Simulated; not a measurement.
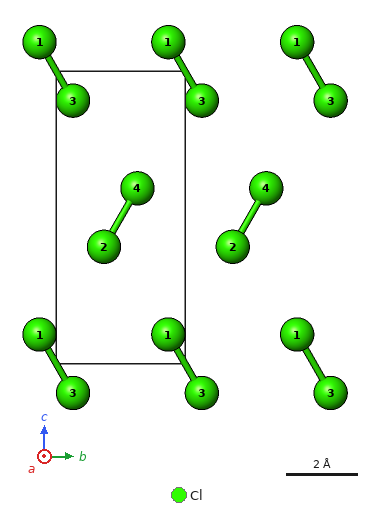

This is the input geometry for a relaxation of solid Cl (set up in Cmce). Style: ball-and-stick. Shown: the cell of the calculation, repeated 1 × 2 × 1 with one cell outlined, along the a axis.

Computed with an electronic-structure code, DFT PBE+D3(BJ), scalar-relativistic, plane waves, PAW.

The input:
```yaml
crystal:
  lattice:
    - [3.12, -2.24, 0.0]
    - [3.12, 2.24, 0.0]
    - [0.0, 0.0, 8.26]
  atoms:
    - { symbol: Cl, position: [0.13, 0.87, 0.1] }
    - { symbol: Cl, position: [0.63, 0.37, 0.4] }
    - { symbol: Cl, position: [0.87, 0.13, 0.9] }
    - { symbol: Cl, position: [0.37, 0.63, 0.6] }
basis:
  ecutwfc: 420
kpoints:
  mp_grid: { grid: [8, 8, 4] }
hamiltonian:
  xc: pbe
  dispersion: d3bj
scf:
  occupations: { method: gaussian, width: 0.02 }
output:
  forces: true
  stress: true
  eigenvalues: true
  write_density: true
  write_potential: true
  elf: true
  volumetric_format: npy
relax:
  adjacent_minimum: "off"
  f_tol: 0.005
  max_steps: 80
  cell: { stress_tol: 0.05 }
```

Launched with:
```bash
dft run input.yaml --threads 1 --pin off --max-ram 2560MiB --backend cpu --events-out ev --progress --plain --runs-dir out
```

Q: Predict the outcome.

A: The largest moves relative to the cell, 0.075 Å, are those of Cl1, Cl2, Cl3 and Cl4. Cl3 goes along [1 −1 −2]. Cell: a = b 3.841 → 3.873 Å (+0.8 %), c 8.260 → 8.092 Å (−2.0 %), γ 71.4° → 63.4°. Volume −6.0 %. Among the contacts that change: Cl1–Cl3 2.021 → 2.033 Å. The space group stays Cmce (No. 64). The energy falls by 54.4 meV per cell of the calculation in 7 accepted moves (10 points after the start). The largest force component goes from 0.1 to 0.0019 eV/Å. The pressure goes from −0.51 to 0.00 GPa. The line search rejected the trial steps at points 5, 8 of the run, counted from 0. At 1 point the geometry stayed and the basis and grid were re-selected for the new cell (energy shift of 0.1 meV per cell of the calculation at most each time).

The end point in the same view:

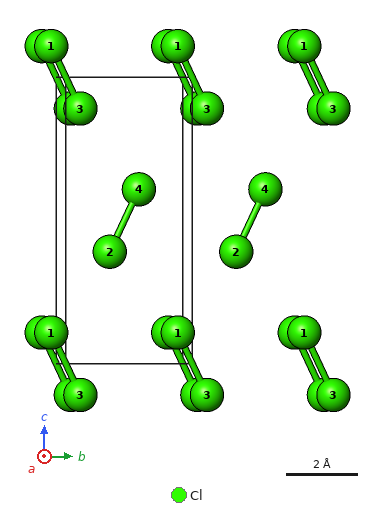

Cost: a run of the PBE+D3(BJ) cell relaxation behind this (4 atoms in its input) took 2.9 min of wall time on one thread of Arm Neoverse N1, with a peak memory of 0.41 GiB. The host was shared, and the program was a development build.
